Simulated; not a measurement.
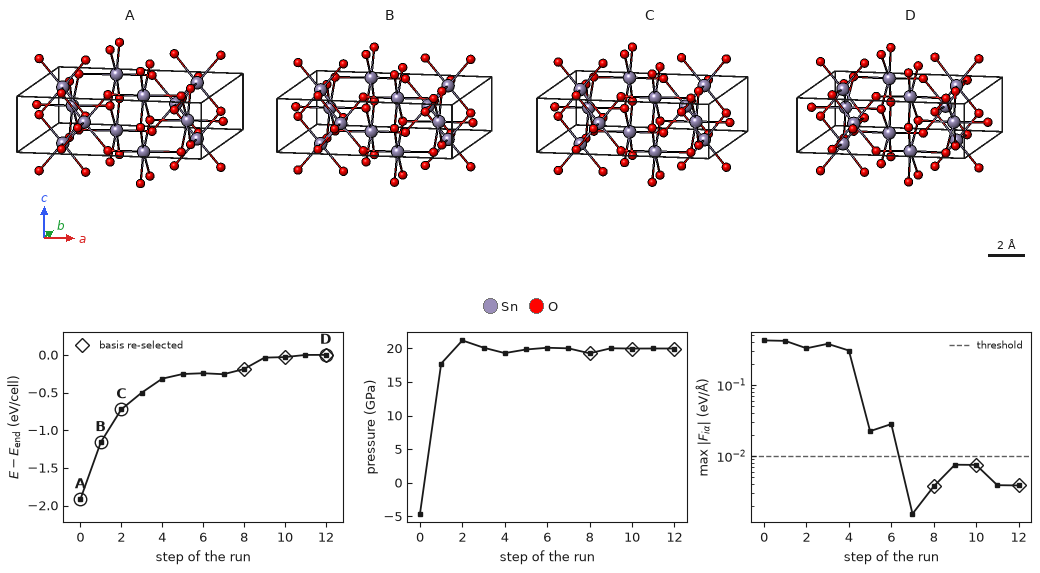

Frames of a relaxation of crystalline SnO2 (set up in I4/m), marked on the history of the run. The picture is a ball-and-stick view of the conventional cell (2 times the calculation's cell), seen slightly off an axis. Lengths and directions refer to the drawn axes.

The run lets cell and atoms move.

These are results of Kohn-Sham DFT of a periodic cell, PBEsol, built-in PAW, not measurements.

Input file:
```yaml
crystal:
  lattice:
    - [-5.37331, 5.37331, 1.616233]
    - [5.37331, -5.37331, 1.616233]
    - [5.37331, 5.37331, -1.616233]
  atoms:
    - { symbol: Sn, position: [0.3510765, 0.8310675, 0.182144] }
    - { symbol: Sn, position: [0.8310675, 0.6489235, 0.479991] }
    - { symbol: Sn, position: [0.1689325, 0.3510765, 0.520009] }
    - { symbol: Sn, position: [0.6489235, 0.1689325, 0.817856] }
    - { symbol: O, position: [0.2056015, 0.1549285, 0.36053] }
    - { symbol: O, position: [0.8450715, 0.2056015, 0.050673] }
    - { symbol: O, position: [0.7943985, 0.8450715, 0.63947] }
    - { symbol: O, position: [0.1549285, 0.7943985, 0.949327] }
    - { symbol: O, position: [0.1610445, 0.5429605, 0.704005] }
    - { symbol: O, position: [0.5429605, 0.8389555, 0.381916] }
    - { symbol: O, position: [0.4570395, 0.1610445, 0.618084] }
    - { symbol: O, position: [0.8389555, 0.4570395, 0.295995] }
hamiltonian:
  xc: pbesol
  pseudopotentials: { kind: paw }
kpoints:
  mp_grid: { grid: [7, 7, 7] }
scf:
  occupations: { method: fermi_dirac, width: 0.05 }
output:
  forces: true
  stress: true
  eigenvalues: true
relax:
  f_tol: 0.01
  max_steps: 40
  cell: { stress_tol: 0.05, p_target: 20.0 }
```

Run as
```bash
dft run input.yaml --threads 4 --pin off --max-ram 11264MiB --backend cpu --events-out ev --progress --plain --runs-dir out
```

### What happens along the run?

Over 9 accepted moves (12 points after the start) the energy rises by 1.918 eV per cell of the calculation. With the target pressure of 20 GPa, the enthalpy E + pV changes by −2.647 eV per cell of the calculation. The largest force component goes from 0.42 to 0.0039 eV/Å. Pressure: −4.62 GPa at the start and 19.97 GPa at the end. At 3 points the geometry stayed and the basis and grid were re-selected for the new cell (energy shift of 68.9 meV per cell of the calculation at most each time). The largest moves relative to the cell, 0.29 Å, are those of O atoms. Largest moves by element: O 0.29 Å, Sn 0.27 Å. Cell: a = b 10.747 → 9.770 Å (−9.1 %), c 3.232 → 3.145 Å (−2.7 %). Volume −19.6 %. Some distances before and after: O–Sn 2.064 → 1.939 Å, O–Sn 2.112 → 2.028 Å, O–Sn 2.106 → 2.045 Å, O–Sn 2.144 → 2.117 Å. Among the angles between lasting bonds that change: O–Sn–O 93.3° → 82.2°, O–Sn–O 93.3° → 101.9°, O–Sn–O 171.8° → 164.8°. The space group stays I4/m (No. 87). Energy changes below include the shifts from bases selected anew. From step 0 to 1: O atoms move most (0.08 Å), volume −13.4 %, energy +0.759 eV per cell of the calculation. From step 1 to 2: O atoms move most (0.05 Å), volume −3.0 %, energy +0.436 eV per cell of the calculation. From step 2 to 12: Sn atoms move most (0.24 Å), volume −4.2 %, energy +0.724 eV per cell of the calculation.

| step | E − E(0), meV/atom | largest force component, eV/Å | pressure, GPa | volume, Å³/atom | note |
| --- | --- | --- | --- | --- | --- |
| 0 | 0.00 | 0.4244 | -4.62 | 15.555 |  |
| 1 | 63.25 | 0.4182 | 17.73 | 13.464 |  |
| 2 | 99.54 | 0.3288 | 21.17 | 13.061 |  |
| 3 | 118.07 | 0.3799 | 20.09 | 12.829 |  |
| 4 | 133.51 | 0.3058 | 19.29 | 12.686 |  |
| 5 | 138.65 | 0.0224 | 19.82 | 12.634 |  |
| 6 | 139.53 | 0.0282 | 20.08 | 12.626 |  |
| 7 | 138.44 | 0.0015 | 20.00 | 12.635 |  |
| 8 | 144.19 | 0.0037 | 19.25 | 12.635 | same geometry, new basis |
| 9 | 156.79 | 0.0076 | 20.01 | 12.527 |  |
| 10 | 157.40 | 0.0075 | 19.96 | 12.527 | same geometry, new basis |
| 11 | 159.77 | 0.0039 | 19.97 | 12.507 |  |
| 12 | 159.86 | 0.0039 | 19.97 | 12.507 | same geometry, new basis |

Cost: the PBEsol cell relaxation behind this (12 atoms in its input) took 1.8 min of wall time on 4 threads of Arm Neoverse V2, with a peak memory of 0.93 GiB. The host was shared, and the program was a development build.
